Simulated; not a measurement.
System: rocksalt MgSe, space group Fm-3m, 2 atoms in the primitive cell.

```xyz
2
Lattice="0.0000 2.7255 2.7255 2.7255 0.0000 2.7255 2.7255 2.7255 0.0000" Properties=species:S:1:pos:R:3 pbc="T T T"
Se    2.7255    2.7255    2.7255
Mg    0.0000    0.0000    0.0000
```

Method: PBEsol, all-electron LAPW, no spin polarisation, no spin-orbit coupling, 8×8×8 k mesh.

What will the band structure look like? The path is Γ–X–W–K–Γ–L–U–W.

A semiconductor. The gap along this path is 1.77 eV and indirect, from the valence-band top at Γ to the conduction-band bottom at X; the smallest direct gap is 2.50 eV, at Γ. Three bands meet at the valence-band top at Γ: it is triply degenerate (spin aside). The top valence band spans 2.6 eV and the lowest conduction band 3.5 eV. The direct gaps are 2.50 eV at Γ, 4.45 eV at U and 7.10 eV at W.

Spin-orbit coupling is left out, which matters for Se. LDA, GGA and most meta-GGA functionals understate gaps.

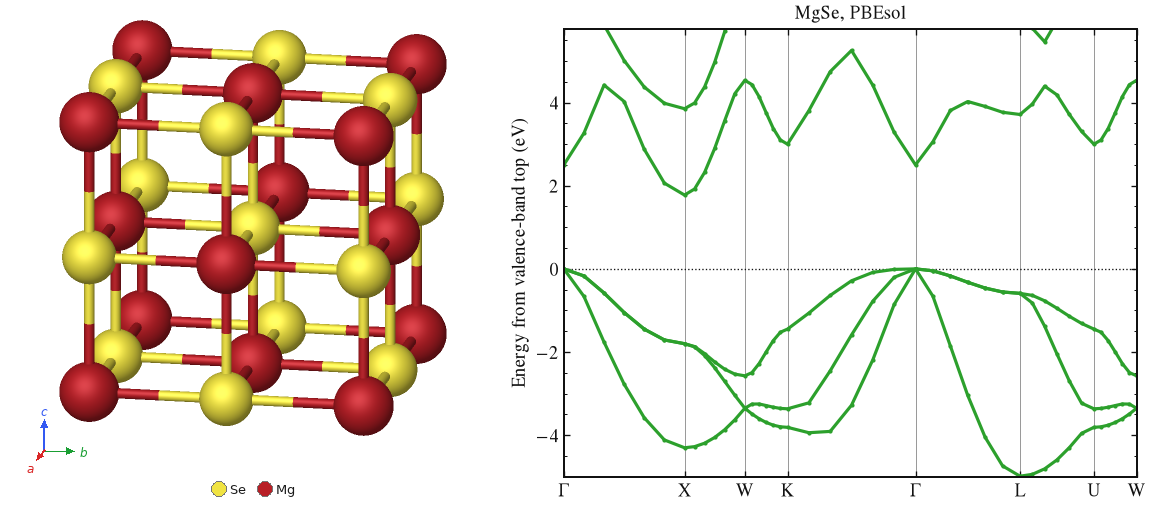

Band structure, beside the structure. Energies are counted from the top of the valence band. The path runs straight from each named point to the next. The path has few k points, so lines between them are rough.

Run time: the PBEsol band structure behind this (2 atoms in its input) took 7.2 s (wall time) on one thread of Arm Neoverse V1, with a peak memory of 0.25 GiB. Launch command: `dft run input.yaml --threads 1 --pin off --max-ram 3072MiB --backend cpu --events-out ev --progress --plain --runs-dir out`. The host was shared, so the time is rough. The program was a development build.
